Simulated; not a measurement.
Read the following structure.

```yaml
crystal:
  lattice:
    - [4.21421, 0.00000, 0.00000]
    - [0.00000, 4.21421, 0.00000]
    - [0.00000, 0.00000, 4.21421]
  atoms:
    - { symbol: Mg, position: [0.00000, 0.00000, 0.00000] }
    - { symbol: O, position: [0.50000, 0.00000, 0.00000] }
    - { symbol: Mg, position: [0.00000, 0.50000, 0.50000] }
    - { symbol: O, position: [0.50000, 0.50000, 0.50000] }
    - { symbol: Mg, position: [0.50000, 0.00000, 0.50000] }
    - { symbol: O, position: [0.00000, 0.00000, 0.50000] }
    - { symbol: Mg, position: [0.50000, 0.50000, 0.00000] }
    - { symbol: O, position: [0.00000, 0.50000, 0.00000] }
```

Summarise the structure in words.

The stoichiometry is MgO. The lattice is face-centred cubic and the space group Fm-3m (No. 225). The prototype is rock salt (NaCl type). Counting shared atoms by their share gives 4 Mg, 4 O, or 8 atoms. The polyhedra are MgO6 octahedra; they share corners and edges. The Mg atoms are each bonded to six O in an octahedral arrangement at 2.11 Å. O is coordinated by six Mg in an octahedral arrangement at 2.11 Å. The bonds build a three-dimensional framework.

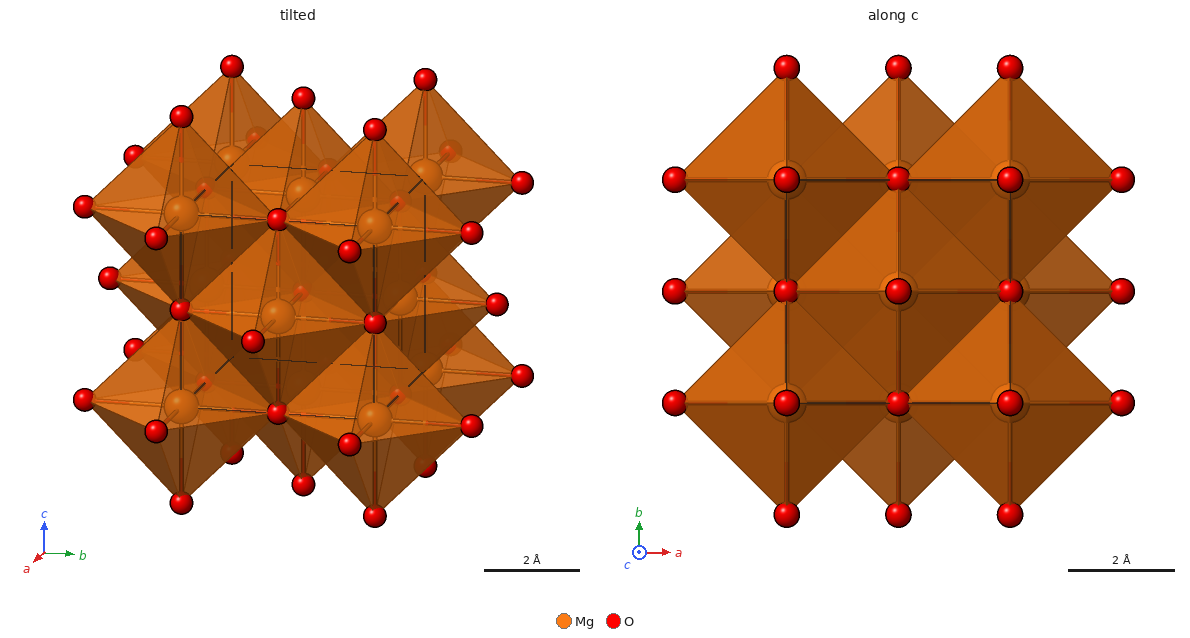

Shown here is a polyhedral view of the crystal, taken slightly off an axis and along the c axis. The frame is the conventional unit cell; atoms at its boundary are shown with their periodic copies. A few atoms beyond the faces are included.

The starting point was a measured structure from the Crystallography Open Database. The final geometry of a relaxation with DFT PBEsol, scalar-relativistic, plane waves, PAW is shown.

Time and hardware: a run of the PBEsol cell relaxation behind this (2 atoms in its input) took 16 s on one thread of AMD EPYC (Zen 3), with a peak memory of 0.3 GiB. The command was `dft run input.yaml --threads 1 --pin off --max-ram 3072MiB --backend cpu --events-out ev --progress --plain --runs-dir out`. The host was shared, and the program was a development build.
